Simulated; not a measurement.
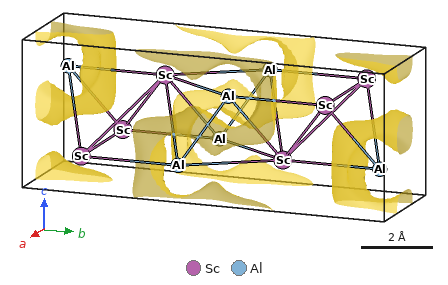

The picture shows: ScAl. Isosurface of the electron localisation function at 0.7 (yellow), seen slightly off an axis. Core shells and regions of very low density are left out. Sticks mark near contacts.

Space group Cmcm; a cell that goes back to a database of computed crystals (as listed there, or changed since), not necessarily the ambient phase.

Method: DFT PBEsol, scalar-relativistic, plane waves, PAW.

```
Sc Al
1.0
     3.29071    0.00000    0.00000
     0.00000   11.01727    0.00000
     0.00000    0.00000    4.33681
Sc Al
4 4
Direct
  0.00000 0.16274 0.25000
  0.50000 0.66274 0.25000
  0.00000 0.83726 0.75000
  0.50000 0.33726 0.75000
  0.00000 0.43040 0.25000
  0.50000 0.93040 0.25000
  0.00000 0.56960 0.75000
  0.50000 0.06960 0.75000
```

Where are the electrons localised?

Answer. The ELF exceeds this value in channels that run through the cell in one direction, counted in one cell of 8 atoms. Regions shared between cells count once. Profiles from the grid: Al–Al (2.66 Å): the ELF peaks at about 0.80 between the atoms. Sc–Al (2.91 Å): the ELF peaks at about 0.65 in the valence shell of Al, 1.1 Å from its nucleus, and is about 0.35 at the midpoint.

Metal or insulator at this level of theory?

Answer. It is gapless in this calculation (a metal or semimetal).

A run of the PBEsol single point behind this (4 atoms in its input) took 11 s (wall time) on 2 threads of Intel Xeon 6975P-C (Granite Rapids), with a peak memory of 0.84 GiB. The command was `dft run input.yaml --threads 2 --pin off --max-ram 5120MiB --backend cpu --events-out ev --progress --plain --runs-dir out`. The host was shared, so the time is rough. The program was a development build.
